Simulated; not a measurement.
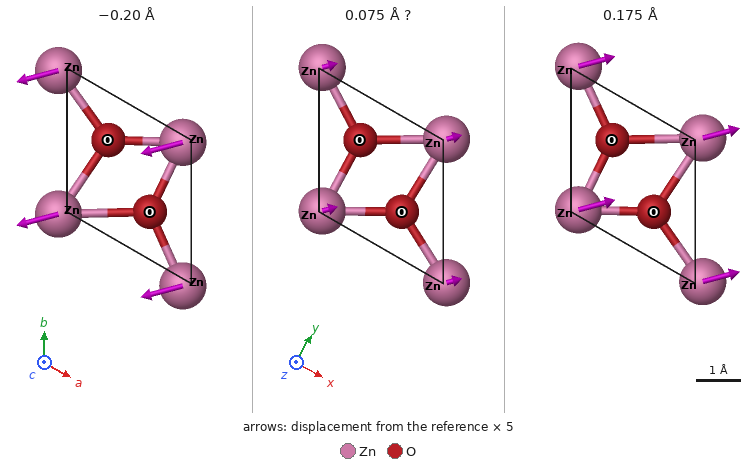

Energy scan for a crystal of ZnO (P6_3/mmc), in which the whole Zn sublattice is shifted rigidly, along Cartesian [1 1 0], all else fixed. Style: ball-and-stick. Shown: the cell of the calculation, along the c axis. Purple arrows: displacements from the reference.

Theory: DFT PBE+D3(BJ), scalar-relativistic, plane waves, PAW. Set-up: plane-wave cutoff 420 eV; k-point mesh 12 × 12 × 6; occupations gaussian; smearing width 0.05 eV; no spin polarisation. Energies (free energies at the smearing named) are counted from the relaxed crystal.

```tsv
displacement (Å)	ΔE (meV/cell)
−0.200	535
−0.100	126
0.000	0
0.025	8
0.050	31
0.075	?
0.125	200
0.150	291
0.175	403
```

Estimate the missing energy from the other rows, and compare with the calculation.

Answer. A straight line between the two neighbours gives 87 meV/cell. A cubic through the four nearest rows (0.025, 0.050, 0.125, 0.150) gives, with Lagrange weights, (−0.3000)(8) + (1.0000)(31) + (0.5000)(200) + (−0.2000)(291) = 70 meV/cell. The calculation gives 71 meV/cell, so the cubic is 1 meV/cell too low and the straight line 16 meV/cell too high, as the curve bends upwards here.

The whole profile:

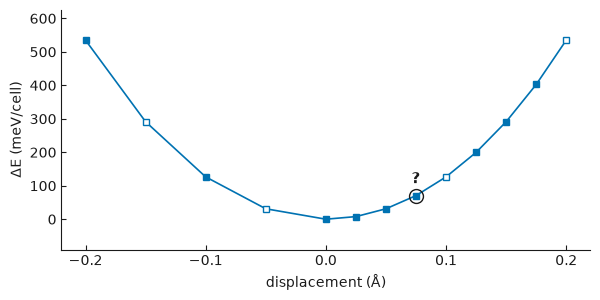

Run times: 9 of the runs behind this (PBE+D3(BJ) single point; inputs of 4 atoms) took 2.1 to 14 s of wall time each (median 12 s), on one thread of AMD EPYC 9R45 (Zen 5). Launch command: `dft run input.yaml --threads 1 --pin off --max-ram 2560MiB --backend cpu --events-out ev --progress --plain --runs-dir out`. The hosts were shared, so the times are rough. The program was a development build.
